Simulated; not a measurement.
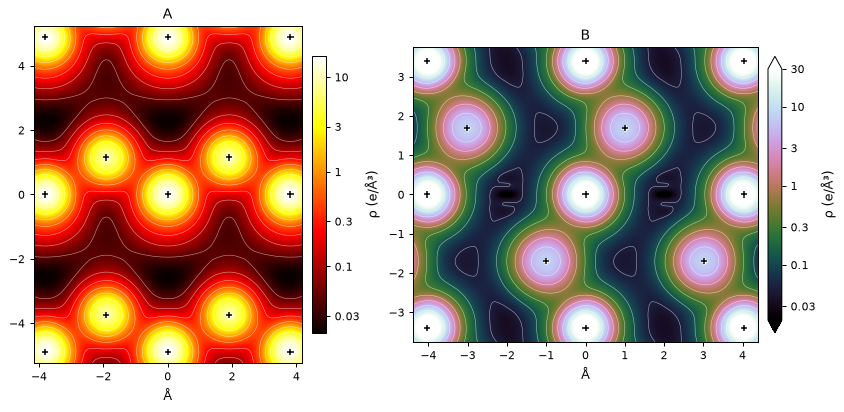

The valence electron density of 2 systems, each on a plane through atoms (crosses mark nuclei in the plane).

These are results of Kohn-Sham DFT of a periodic cell, PBE, built-in PAW, not measurements.

System 1: SnO, the (100) plane of the conventional cell. Space group P4/nmm; a cell that goes back to a database of computed crystals (as listed there, or changed since), not necessarily the ambient phase; not relaxed (largest force 0.4 eV/Å); computed pressure about 4 GPa in this cell.

System 2: CuO, the (011̄) plane of the conventional cell. Space group Cccm; a cell that goes back to a database of computed crystals (as listed there, or changed since), not necessarily the ambient phase; computed pressure about −4 GPa in this cell.

```cif
data_structure
_symmetry_space_group_name_H-M 'P 1'
_symmetry_Int_Tables_number 1
_cell_length_a 4.0343
_cell_length_b 4.3638
_cell_length_c 5.2238
_cell_angle_alpha 90.000
_cell_angle_beta 90.000
_cell_angle_gamma 90.000
_cell_volume 91.96
loop_
_atom_site_label
_atom_site_type_symbol
_atom_site_fract_x
_atom_site_fract_y
_atom_site_fract_z
_atom_site_occupancy
Cu1 Cu 0.25000 0.75000 0.50000 1
Cu2 Cu 0.75000 0.25000 0.50000 1
Cu3 Cu 0.25000 0.25000 0.00000 1
Cu4 Cu 0.75000 0.75000 0.00000 1
O1 O 0.00000 0.50000 0.75000 1
O2 O 0.50000 0.00000 0.75000 1
O3 O 0.00000 0.50000 0.25000 1
O4 O 0.50000 0.00000 0.25000 1
```

Question: Match each panel to its system.

Answer: Panel A is system 1, SnO: the plane holds Sn and O. Sn–O (2.23 Å): ρ is about 0.47 e/Å³ halfway. Panel B is system 2, CuO: the plane holds Cu and O. Cu–O (1.98 Å): ρ is about 0.61 e/Å³ halfway.

Time and hardware: of two timed runs behind this (PBE single point; inputs of 4 atoms), the shorter needed 2.3 s of wall time and the longer 3 s, on 2 threads of Arm Neoverse V2. Launch command: `dft run input.yaml --threads 2 --pin off --max-ram 5632MiB --backend cpu --events-out ev --progress --plain --runs-dir out`. The hosts were shared with other jobs. The program was a development build.
